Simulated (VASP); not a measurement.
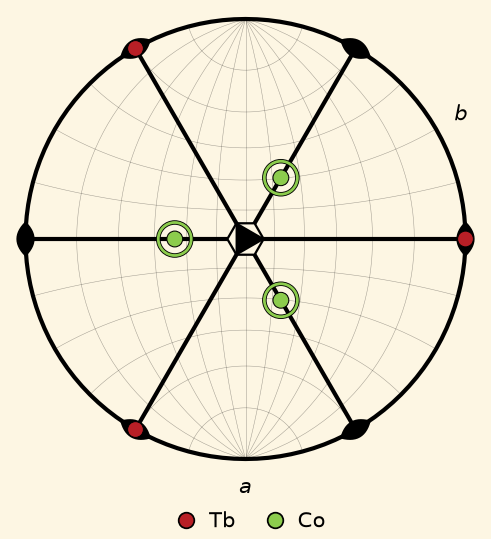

Directions from one cobalt atom at (2/3, 1/3, 0) to its bonded neighbours, in stereographic projection down c (filled: above the plane of the page or in it, open: below). Crystal: TbCo₅, an entry of the Crystallography Open Database, as set up for an electronic-structure calculation. Symmetry computed with spglib at a tolerance of 0.002 Å; standard conventional cell.

Neighbours are counted up to 3.27 Å for Tb, 2.74 Å for Co. The symmetry elements of the site are drawn in: heavy lines are mirror planes (a heavy rim: a mirror in the plane of the page); lens, triangle, square and hexagon are 2-, 3-, 4- and 6-fold axes, a lens in an open square is −4, a triangle in an open hexagon −6; thin dashed diameters join the ends of axes that lie in the page; a small open circle marks inversion.

```
Tb Co
1.0
     4.94700    0.00000    0.00000
    -2.47350    4.28423    0.00000
     0.00000    0.00000    3.98200
Tb Co
1 5
Direct
  0.00000 0.00000 0.00000
  0.00000 0.50000 0.50000
  0.50000 0.50000 0.50000
  0.50000 0.00000 0.50000
  0.66667 0.33333 0.00000
  0.33333 0.66667 0.00000
```

> How many neighbours are there, and at what angles?

9: 6 Co at 2.45 Å, 3 Tb at 2.86 Å. Angles between bonds: 61° (6×), 73° (12×), 109° (3×), 120° (3×), 126° (6×), 146° (6×).

> What is the site's symmetry in the crystal?

Point group -6m2 (D3h), order 12: one −6 axis, three twofold axes, four mirror planes. In P6/mmm (No. 191) this is Wyckoff position 2c.

Timing: the PBE single point behind this (6 atoms in its input) took 7.6 min (wall time) on one MPI rank of AMD EPYC 9R45 (Zen 5). The command was `mpirun -np 1 vasp_std > vasp.out`. The host was shared, so the time is rough.
